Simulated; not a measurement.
**Hf23N24 (charge −2): single-point calculation (part 2 of 2)**

Hf23N24 (defect cell, 47 atoms in the cell, total charge −2); DFT PBE, scalar-relativistic, plane waves, PAW, spin-polarised; cutoff 420 eV, 2×2×2 k-mesh, Gaussian smearing of 0.05 eV, collinear spins. The structure derives from a Materials Project entry.

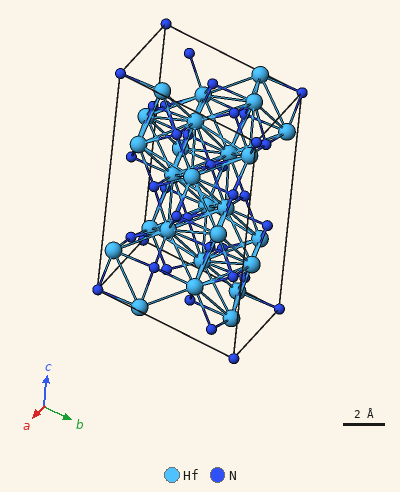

The input geometry (ball-and-stick view of the cell of the calculation, seen slightly off an axis). An atom can appear more than once, as a periodic image.

Output, continued
```
--- Forces (eV/Å), atoms counted from 1 ---
  atom   1  Hf     0.09283442    -0.06313317     0.00144926
  atom   2  Hf     0.07410976     0.13571423    -0.00234244
  atom   3  Hf     0.00854463    -0.04001853     0.00841646
  atom   4  Hf    -0.07785762    -0.05120358    -0.00185960
  atom   5  Hf    -0.05454733     0.07041293     0.00796062
  atom   6  Hf     0.07428041    -0.02714338    -0.00571325
  atom   7  Hf     0.04804455    -0.05196697     0.00608823
  atom   8  Hf     0.00564087     0.09862299     0.00422448
  atom   9  Hf    -0.09035524    -0.00251019    -0.00308196
  atom  10  Hf     0.04706398     0.01574755    -0.00689789
  atom  11  Hf    -0.08628391    -0.13194474    -0.00586571
  atom  12  Hf    -0.06059826     0.03428676     0.06867366
  atom  13  Hf    -0.05796838     0.02771913    -0.05338153
  atom  14  Hf     0.09027843     0.07329583    -0.10675388
  atom  15  Hf     0.07126580     0.05929632     0.07397265
  atom  16  Hf     0.02497034    -0.04892954    -0.04247864
  atom  17  Hf     0.02071091    -0.05254826     0.03875405
  atom  18  Hf    -0.04419625     0.02008227     0.00166143
  atom  19  Hf    -0.04599098     0.02623300    -0.00144357
  atom  20  Hf     0.06167940    -0.00335880    -0.05280909
  atom  21  Hf     0.05579104    -0.00397402     0.05474530
  atom  22  Hf    -0.01368287    -0.10939071     0.09320479
  atom  23  Hf    -0.01858684    -0.09513248    -0.07663732
  atom  24  N     -0.05984123     0.03870030    -0.04604058
  atom  25  N     -0.01508244     0.00750324    -0.07719217
  atom  26  N      0.02556801     0.00981027     0.08499905
  atom  27  N     -0.02640250    -0.01892616    -0.11960962
  atom  28  N      0.00224836     0.00089845    -0.05164149
  atom  29  N     -0.04872844    -0.01315128     0.02394364
  atom  30  N      0.00888997    -0.02818208    -0.00023785
  atom  31  N      0.03245237     0.01599188    -0.00633924
  atom  32  N      0.00480803    -0.00401507    -0.05556968
  atom  33  N     -0.00351778     0.03659297     0.01320995
  atom  34  N      0.01069189     0.04580837    -0.12598901
  atom  35  N      0.00475485    -0.02910271     0.08613413
  atom  36  N     -0.01129227     0.00050336     0.07495959
  atom  37  N     -0.06280391     0.03824666     0.04581222
  atom  38  N     -0.02980932    -0.02357175     0.12004741
  atom  39  N      0.02281467     0.01141554    -0.08067688
  atom  40  N     -0.02981000     0.00017092    -0.01996301
  atom  41  N      0.00649075    -0.00322604     0.05790982
  atom  42  N      0.02865978     0.01128360     0.00845268
  atom  43  N      0.00458214    -0.03423458    -0.00017522
  atom  44  N     -0.00500561     0.04757716    -0.02151390
  atom  45  N      0.00467480    -0.00144824     0.05509175
  atom  46  N      0.00150667    -0.03191651    -0.08932182
  atom  47  N      0.00901093     0.04311167     0.12382362
  max |Σ_I F_I| component: 6.56e-6 eV/Å
--- Band table (eV; the first three rows and the last of 16) ---
  k-point 0 ↑: bands = ["-39.9557", "-39.9329", "-39.9257", "-39.9223", "-39.9220", "-39.9149", "-39.9095", "-39.9020", "-39.9008", "-39.8955", ... 223 levels left out ..., "10.3453", "10.3455", "10.3456", "10.3468", "10.3499", "10.3501", "10.3531", "10.3559", "10.3560", "10.3567", "10.3617", "10.3632", "10.3652", "10.3659", "10.3668", "10.3670", "10.3682", "10.3691", "10.3771", "10.3774", "10.3782", "10.3815", "10.3819", "10.3834", "10.3862", "10.3873", "10.3916", "10.3944", "10.4067",
      "10.4070", "10.4241", "10.4271", "10.4294", "10.4436", "10.4548", "10.4570", "10.4656", "10.4720", "10.4732", "10.4783", "10.4827", "10.4872", "10.4897", "10.5145", "14.0081", "14.4372", "15.4938", "15.5631", "15.6656", "15.8062", "15.9622", "15.9791", "16.0078", "16.0678", "16.3774", "16.4312", "16.4447", "16.4518", "16.4684", "16.4780", "16.4895", "16.5053", "16.5169", "16.5342", "16.5414", "16.6041", "16.6235", "16.6383", "16.6857",
      "16.7108", "16.7342", "16.7398", "16.8438", "17.0000", "17.0126", "17.0153", "17.0475", "17.0733", "17.0899", "17.1098", "17.2123", "17.2411", "17.2585", "17.4775", "17.4954", "17.5006", "17.5859", "17.6420", "17.7597", "17.8173", "17.8365", "17.8691", "17.8715", "18.0729", "18.0790", "18.1117", "18.1144", "18.1355", "18.2374", "18.2504", "18.2856", "18.4631", "18.5488", "18.6164", "18.6290", "18.6873", "18.7683", "19.0459", "19.0621",
      "19.3482", "19.5070", "19.5247", "19.9902", "20.0807", "20.1692", "20.4430", "20.5568", "20.7574", "20.8847", "21.9097", "22.0741", "22.0844", "22.1300", "22.1437", "22.1966", "22.2000", "22.2511", "22.3160", "22.4102", "22.4549", "22.4705", "22.5270", "22.8206", "22.8420", "22.8974", "22.9783", "23.6084", "23.7230", "23.7503", "23.8611", "24.2876", "24.5728", "24.6027", "24.6630", "25.0633", "25.2196", "25.2260", "25.4019", "25.4172",
      "25.4657", "25.4683", "25.5024", "25.5416", "25.5850", "25.5941", "25.9833", "26.0083", "26.1306", "26.5729", "26.5842", "26.5988", "26.6692", "26.6902", "26.7121", "26.7292", "26.7455", "26.7836", "26.7881", "26.8109", "26.8199", "26.8692", "26.8738", "26.8896", "26.9747", "27.0618", "27.0786", "27.0853", "27.1848", "27.2094", "27.2354", "27.3324", "27.3558", "27.3639", "27.4030", "27.4047", "27.4511", "27.4650", "27.6027", "27.7063",
      "27.7197", "27.7230", "27.8075", "27.8312", "27.8450", "27.8634", "27.9222", "27.9567", "28.0291", "28.1149", "28.1239"]
  k-point 1 ↑: bands = ["-39.9509", "-39.9407", "-39.9332", "-39.9194", "-39.9155", "-39.9147", "-39.9056", "-39.9016", "-39.8998", "-39.8962", ... 223 levels left out ..., "10.3434", "10.3444", "10.3451", "10.3466", "10.3515", "10.3519", "10.3526", "10.3528", "10.3542", "10.3555", "10.3603", "10.3614", "10.3647", "10.3691", "10.3693", "10.3703", "10.3716", "10.3741", "10.3744", "10.3752", "10.3802", "10.3842", "10.3843", "10.3844", "10.3875", "10.3883", "10.3909", "10.3954", "10.4065",
      "10.4079", "10.4232", "10.4277", "10.4308", "10.4428", "10.4551", "10.4576", "10.4659", "10.4723", "10.4727", "10.4783", "10.4833", "10.4865", "10.4874", "10.5137", "14.3705", "14.6703", "14.9075", "15.1845", "15.5196", "15.5990", "16.0323", "16.0487", "16.0720", "16.0777", "16.1562", "16.1740", "16.1865", "16.2461", "16.2710", "16.4104", "16.5490", "16.5615", "16.5912", "16.6267", "16.6603", "16.6868", "16.7224", "16.7337", "16.7655",
      "16.7852", "16.8851", "16.9298", "16.9973", "17.0285", "17.0450", "17.0630", "17.0685", "17.1002", "17.1205", "17.1400", "17.1773", "17.2806", "17.3301", "17.4917", "17.5651", "17.6640", "17.6744", "17.7801", "17.9102", "17.9643", "17.9650", "18.0377", "18.0500", "18.0572", "18.1017", "18.1329", "18.1595", "18.2302", "18.2915", "18.3030", "18.3063", "18.3163", "18.4083", "18.4411", "18.4731", "18.5503", "18.5671", "18.6003", "19.0382",
      "19.0772", "19.5217", "19.5659", "19.9025", "20.0787", "20.5461", "20.6367", "20.9460", "20.9802", "21.1246", "21.1292", "21.5277", "21.8934", "22.0609", "22.0656", "22.0960", "22.1116", "22.1706", "22.1993", "22.3068", "22.3325", "22.3815", "22.3844", "22.5406", "22.7311", "22.8192", "23.6069", "23.8875", "24.0685", "24.2400", "24.2791", "24.3360", "24.8216", "24.9860", "25.1227", "25.1666", "25.1746", "25.4071", "25.4173", "25.4662",
      "25.6029", "25.6120", "25.6153", "25.6236", "25.6258", "25.8232", "25.8602", "25.9515", "26.0348", "26.1164", "26.2199", "26.2624", "26.2672", "26.3533", "26.4231", "26.4432", "26.4546", "26.4842", "26.5442", "26.6134", "26.6360", "26.7024", "26.9108", "26.9228", "27.0024", "27.1860", "27.1958", "27.2114", "27.2661", "27.2730", "27.3161", "27.3310", "27.3463", "27.3734", "27.4450", "27.4576", "27.5118", "27.6112", "27.6231", "27.6360",
      "27.7001", "27.7761", "27.7779", "27.8091", "27.8363", "27.8708", "27.8935", "27.9276", "27.9637", "27.9643", "28.0258"]
  k-point 2 ↑: bands = ["-39.9469", "-39.9440", "-39.9291", "-39.9256", "-39.9160", "-39.9098", "-39.9089", "-39.9020", "-39.8992", "-39.8978", ... 223 levels left out ..., "10.3441", "10.3460", "10.3474", "10.3490", "10.3499", "10.3509", "10.3525", "10.3532", "10.3561", "10.3578", "10.3618", "10.3628", "10.3660", "10.3675", "10.3695", "10.3706", "10.3732", "10.3751", "10.3757", "10.3771", "10.3783", "10.3796", "10.3805", "10.3824", "10.3893", "10.3918", "10.3942", "10.3947", "10.3956",
      "10.3973", "10.4246", "10.4276", "10.4355", "10.4405", "10.4575", "10.4631", "10.4646", "10.4666", "10.4751", "10.4769", "10.4773", "10.4816", "10.4977", "10.5022", "15.1065", "15.1428", "15.1745", "15.1992", "15.2023", "15.2661", "15.3155", "15.3558", "15.4991", "15.5449", "15.6690", "15.8411", "16.1842", "16.2269", "16.2393", "16.3522", "16.3860", "16.3892", "16.4181", "16.4309", "16.5259", "16.5507", "16.6573", "16.6668", "16.6988",
      "16.7314", "16.8331", "16.8955", "16.9972", "17.0266", "17.1807", "17.1925", "17.2521", "17.2761", "17.3674", "17.3822", "17.4015", "17.4378", "17.5375", "17.5651", "17.6313", "17.8686", "17.9287", "18.0680", "18.0895", "18.1101", "18.2302", "18.2579", "18.2701", "18.3200", "18.3545", "18.3800", "18.4083", "18.4368", "18.5165", "18.5848", "18.6325", "18.6383", "18.6697", "18.7217", "18.7422", "18.7483", "18.7871", "18.8024", "18.8160",
      "18.8919", "18.9904", "19.2166", "19.2488", "19.3128", "19.5864", "19.6402", "21.1016", "21.1158", "21.1603", "21.1858", "21.3128", "21.3722", "21.5798", "21.6538", "21.7341", "21.9184", "22.2011", "22.5318", "23.3275", "23.3580", "23.3810", "23.4716", "23.4951", "23.5110", "23.5443", "23.5737", "23.6801", "24.0356", "24.0703", "24.2713", "24.3105", "24.6963", "24.8622", "25.0122", "25.0253", "25.2423", "25.3099", "25.3836", "25.5086",
      "25.5475", "25.6365", "25.7313", "25.7805", "25.8719", "25.9699", "26.0187", "26.0311", "26.0583", "26.0884", "26.1543", "26.2965", "26.3484", "26.3928", "26.4100", "26.4328", "26.4668", "26.4787", "26.5344", "26.6336", "26.7248", "26.7596", "26.8555", "26.9025", "26.9349", "26.9740", "27.0654", "27.1110", "27.1278", "27.1739", "27.1947", "27.2376", "27.3069", "27.3316", "27.3718", "27.4810", "27.5360", "27.5641", "27.5741", "27.6245",
      "27.6659", "27.6809", "27.6995", "27.7359", "27.8015", "27.8225", "27.8587", "27.9172", "27.9453", "27.9501", "27.9636"]
  k-point 7 ↓: bands = ["-39.9513", "-39.9349", "-39.9257", "-39.9220", "-39.9216", "-39.9183", "-39.9102", "-39.9021", "-39.8996", "-39.8957", ... 223 levels left out ..., "10.3449", "10.3457", "10.3472", "10.3505", "10.3509", "10.3544", "10.3553", "10.3557", "10.3566", "10.3581", "10.3614", "10.3648", "10.3674", "10.3678", "10.3690", "10.3700", "10.3719", "10.3737", "10.3756", "10.3766", "10.3769", "10.3781", "10.3848", "10.3859", "10.3872", "10.3907", "10.3912", "10.3947", "10.4021",
      "10.4029", "10.4251", "10.4275", "10.4343", "10.4440", "10.4555", "10.4642", "10.4668", "10.4712", "10.4731", "10.4758", "10.4797", "10.4816", "10.4992", "10.5027", "14.3841", "14.4634", "15.2861", "15.3866", "15.3970", "15.3974", "15.4064", "15.4475", "15.5585", "15.6107", "15.6849", "15.7502", "15.7857", "15.9695", "16.0406", "16.2850", "16.4915", "16.5303", "16.5328", "16.5434", "16.5846", "16.6380", "16.7056", "16.7383", "16.7640",
      "16.9889", "17.0248", "17.0376", "17.0530", "17.1239", "17.1645", "17.1881", "17.2192", "17.2734", "17.2782", "17.4088", "17.5257", "17.5447", "17.6373", "17.6753", "17.6986", "17.7179", "17.7720", "17.7843", "17.9260", "18.0109", "18.0161", "18.0172", "18.0278", "18.0950", "18.1199", "18.1310", "18.1424", "18.1479", "18.2050", "18.3873", "18.4771", "18.5035", "18.5836", "18.6233", "18.6698", "18.7393", "18.9335", "19.0150", "19.3731",
      "19.3917", "19.8867", "19.9005", "19.9479", "20.0102", "20.0282", "20.1457", "20.3219", "20.4294", "20.4657", "20.7286", "20.8367", "21.0552", "22.0958", "22.3074", "22.3237", "22.3300", "22.3874", "22.4684", "22.9085", "23.2002", "23.2572", "23.2876", "23.5934", "23.7282", "23.7470", "24.0690", "24.4233", "24.5479", "25.0052", "25.0556", "25.1595", "25.2629", "25.2676", "25.2881", "25.3062", "25.3770", "25.3986", "25.5024", "25.5038",
      "25.5087", "25.5332", "25.5365", "25.5906", "25.6249", "25.6407", "25.7127", "25.7272", "25.7437", "25.7745", "25.8158", "25.9929", "26.0311", "26.4080", "26.4214", "26.5303", "26.5935", "26.6300", "26.6962", "26.7657", "26.7800", "26.8145", "26.8346", "26.8838", "26.8895", "26.8943", "26.9431", "26.9462", "26.9531", "27.0161", "27.0343", "27.1472", "27.1728", "27.2497", "27.2988", "27.3242", "27.3406", "27.4430", "27.4804", "27.5793",
      "27.6171", "27.6739", "27.7107", "27.7237", "27.7531", "27.8269", "27.8720", "27.8956", "27.9162", "27.9671", "28.0586"]
--- Löwdin populations: 47 sites ---
  site symbol       q [e]    m [muB]
     0     Hf     25.3432    -0.0000
     1     Hf     25.2666    -0.0000
     2     Hf     25.2685    -0.0000
     3     Hf     25.3349    -0.0000
     4     Hf     25.2674    -0.0000
     5     Hf     25.3394    -0.0000
     6     Hf     25.3393    -0.0000
     7     Hf     25.3349    -0.0000
     8     Hf     25.2673    -0.0000
     9     Hf     25.2684    -0.0000
    10     Hf     25.2666    -0.0000
    11     Hf     25.3105     0.0000
    12     Hf     25.3105     0.0000
    13     Hf     25.3334     0.0000
    14     Hf     25.3334     0.0000
    15     Hf     25.3384     0.0000
    16     Hf     25.3384     0.0000
    17     Hf     25.3437     0.0000
    18     Hf     25.3435     0.0000
    19     Hf     25.3384     0.0000
    20     Hf     25.3384     0.0000
    21     Hf     25.3334     0.0000
    22     Hf     25.3334     0.0000
    23      N      5.6749     0.0000
    24      N      5.6733     0.0000
    25      N      5.6722     0.0000
    26      N      5.6689     0.0000
    27      N      5.6727     0.0000
    28      N      5.6765     0.0000
    29      N      5.6665     0.0000
    30      N      5.6663     0.0000
    31      N      5.6728     0.0000
    32      N      5.6761     0.0000
    33      N      5.6687     0.0000
    34      N      5.6722     0.0000
    35      N      5.6731     0.0000
    36      N      5.6748     0.0000
    37      N      5.6687     0.0000
    38      N      5.6720     0.0000
    39      N      5.6761     0.0000
    40      N      5.6724     0.0000
    41      N      5.6663     0.0000
    42      N      5.6662     0.0000
    43      N      5.6761     0.0000
    44      N      5.6726     0.0000
    45      N      5.6722     0.0000
    46      N      5.6688     0.0000
  spilling = 0.002205 (of n_electrons = 720.000000)
--- Bader charges: 47 sites ---
  site symbol  charge [e]  shift [e]    m [muB]
     0     Hf      1.7998     0.0020     0.0000
     1     Hf      1.9053     0.0025     0.0000
     2     Hf      1.9030     0.0024     0.0000
     3     Hf      1.8309     0.0024     0.0000
     4     Hf      1.9127     0.0026     0.0000
     5     Hf      1.7866     0.0020     0.0000
     6     Hf      1.7868     0.0020     0.0000
     7     Hf      1.8311     0.0024     0.0000
     8     Hf      1.9129     0.0026     0.0000
     9     Hf      1.9034     0.0024     0.0000
    10     Hf      1.9048     0.0025     0.0000
    11     Hf      1.8381     0.0024     0.0000
    12     Hf      1.8384     0.0024     0.0000
    13     Hf      1.8023     0.0022     0.0000
    14     Hf      1.8028     0.0022     0.0000
    15     Hf      1.8094     0.0024     0.0000
    16     Hf      1.8096     0.0024     0.0000
    17     Hf      1.7787     0.0021     0.0000
    18     Hf      1.7795     0.0021     0.0000
    19     Hf      1.8094     0.0024     0.0000
    20     Hf      1.8093     0.0024     0.0000
    21     Hf      1.8021     0.0022     0.0000
    22     Hf      1.8026     0.0022     0.0000
    23      N     -1.8689     0.0020     0.0000
    24      N     -1.7666     0.0026     0.0000
    25      N     -1.8560     0.0020     0.0000
    26      N     -1.7696     0.0029     0.0000
    27      N     -1.8740     0.0021     0.0000
    28      N     -1.8597     0.0019     0.0000
    29      N     -1.8620     0.0021     0.0000
    30      N     -1.8622     0.0021     0.0000
    31      N     -1.8741     0.0021     0.0000
    32      N     -1.8600     0.0019     0.0000
    33      N     -1.7699     0.0029     0.0000
    34      N     -1.8560     0.0020     0.0000
    35      N     -1.7667     0.0027     0.0000
    36      N     -1.8689     0.0020     0.0000
    37      N     -1.7697     0.0029     0.0000
    38      N     -1.8562     0.0020     0.0000
    39      N     -1.8601     0.0020     0.0000
    40      N     -1.8743     0.0021     0.0000
    41      N     -1.8622     0.0021     0.0000
    42      N     -1.8623     0.0021     0.0000
    43      N     -1.8599     0.0019     0.0000
    44      N     -1.8742     0.0021     0.0000
    45      N     -1.8560     0.0020     0.0000
    46      N     -1.7697     0.0029     0.0000
  estimated error of the sums over rays = 6.0e-4 e
```

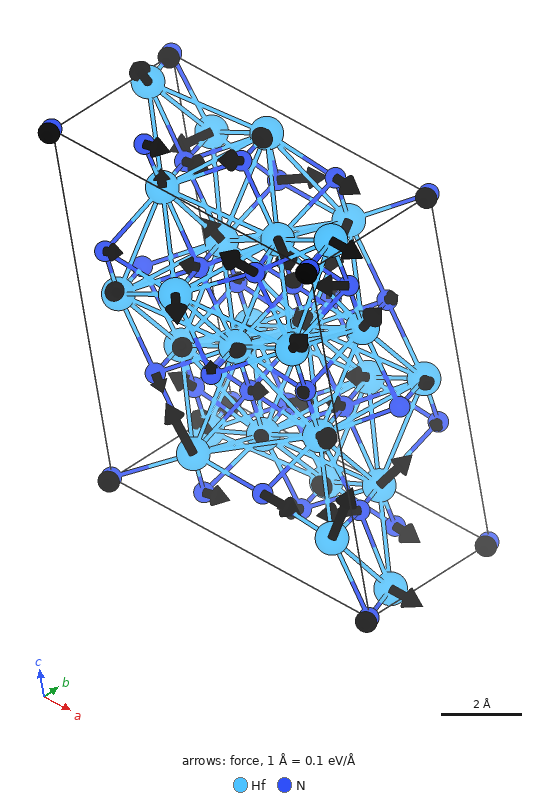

Forces on the atoms as black arrows (ball-and-stick view of the cell of the calculation, seen slightly off an axis). The largest act on Hf11, Hf14 (0.16 eV/Å); Hf2 (0.15 eV/Å); Hf22 (0.14 eV/Å); N34, N47 (0.13 eV/Å), among others. Atoms are counted from 1 in the order of the input and aren't labelled in the picture. The geometry is not a stationary point of this energy.

The run behind this (47 atoms in its input) took 3.2 min of wall time on 8 threads of Arm Neoverse V1, with a peak memory of 8.5 GiB. Launch command: `dft run input.yaml --threads 8 --pin off --max-ram 16384MiB --backend cpu --events-out ev --progress --plain --runs-dir out`. The host was shared, so the time is rough. The program was a development build.
